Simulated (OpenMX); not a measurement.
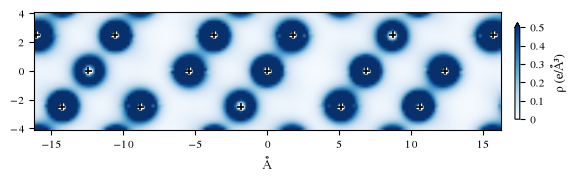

The valence charge density (pseudo) on a plane through atoms (crosses mark nuclei in the plane).

Level of theory: OpenMX 3.8.5, Kohn-Sham DFT of a periodic cell, PBE, OpenMX 2013 PBE set.

Candidates:
A. TiO2, a = 12.31 Å, b = 3.77 Å, c = 6.62 Å, α = 90.00°, β = 106.95°, γ = 90.00°. Space group C2/m; a structure from a database of computed crystals, not necessarily the ambient phase; not relaxed (largest force 0.4 eV/Å).
B. BeTe, a = 5.54 Å, b = 5.54 Å, c = 5.54 Å, α = 90.00°, β = 90.00°, γ = 90.00°. Space group F-43m; computed pressure about 5 GPa in this cell.
C. Bi2Te2Se, a = 4.32 Å, b = 4.32 Å, c = 31.76 Å, α = 90.00°, β = 90.00°, γ = 120.00°. Space group R-3m; a structure from a database of computed crystals, not necessarily the ambient phase; not relaxed (largest force 0.5 eV/Å); computed pressure about 5 GPa in this cell.

> Which candidate gave the map?

Candidate C: Bi2Te2Se on the (110) plane of the conventional cell, which holds Bi, Te and Se. Bi–Te (3.05 Å): ρ at the midpoint is about 0.28 e/Å³. Bi–Se (3.11 Å): ρ is about 0.2 e/Å³ halfway.

Run times: 3 timed runs behind this (PBE single point; inputs of 2 to 12 atoms) took 62 s to 13 min of wall time each, on one thread of Arm Neoverse V1 or Arm Neoverse V2. Launch command of the longest: `openmx TiO2.dat -nt 1 > TiO2.std`. The hosts were shared with other jobs, which can slow a run.
